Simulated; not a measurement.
Input file:

```
crystal:
  lattice:
    - [4.258, 0.0, 0.0]
    - [0.0, 4.258, 0.0]
    - [0.0, 0.0, 4.258]
  atoms:
    - { symbol: Cs, position: [0.5, 0.5, 0.5] }
    - { symbol: Au, position: [0.0, 0.0, 0.0] }
basis:
  ecutwfc: 500
  fft_grid_basis: typed
kpoints:
  mp_grid: { grid: [8, 8, 8] }
hamiltonian:
  xc: r2scan
  pseudopotentials: { kind: paw }
scf:
  occupations: { method: gaussian, width: 0.05 }
output:
  forces: true
  stress: true
  eigenvalues: true
  bader: true
  write_density: true
  volumetric_format: npy
  elf: true
```

Launched as:

```sh
dft run input.yaml --threads 1 --pin off --max-ram 2560MiB --backend cpu --events-out ev --progress --plain --runs-dir out
```

The picture shows the conventional cell (a = 4.26 Å, b = 4.26 Å, c = 4.26 Å, α = 90.00°, β = 90.00°, γ = 90.00°).

Space group Pm-3m.

These are results of DFT r2SCAN, scalar-relativistic, plane waves, PAW, not measurements.

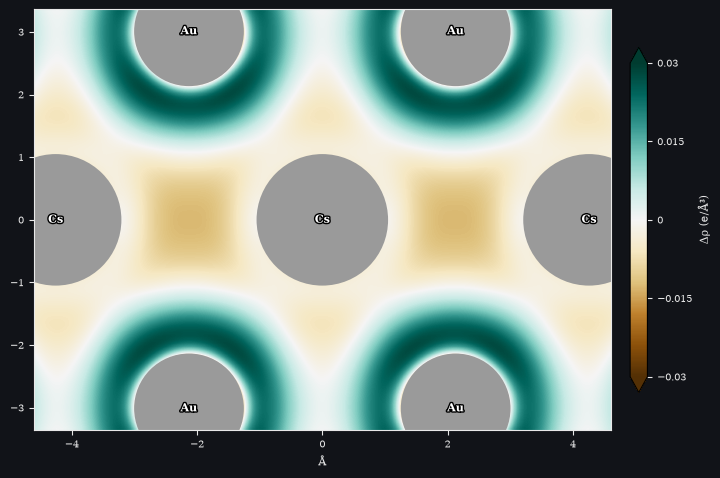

CsAu. Density of the crystal less the sum of free-atom densities: a map on the (110) plane of the conventional cell, with grey discs over the atomic cores. Cores are masked to 1.0 Å (Cs) and 0.9 Å (Au).

Core electrons are frozen (PAW), so the fields are smoothed inside the atomic spheres.

**Where does charge go when the atoms form this crystal?**

Over the whole cell, outside the masked cores, the largest gain, 0.03 e/Å³, lies 1.2 Å from a gold nucleus, and the largest loss, 0.013 e/Å³, lies 2.1 Å from a caesium nucleus. In all about 0.18 e an atom is rearranged against the free atoms. Bader charges: Cs +0.77 and Au −0.77 e.

Run time: the run behind this (2 atoms in its input) took 26 s (wall time) on one thread of Arm Neoverse N1, with a peak memory of 0.49 GiB. The host was shared, and the program was a development build.
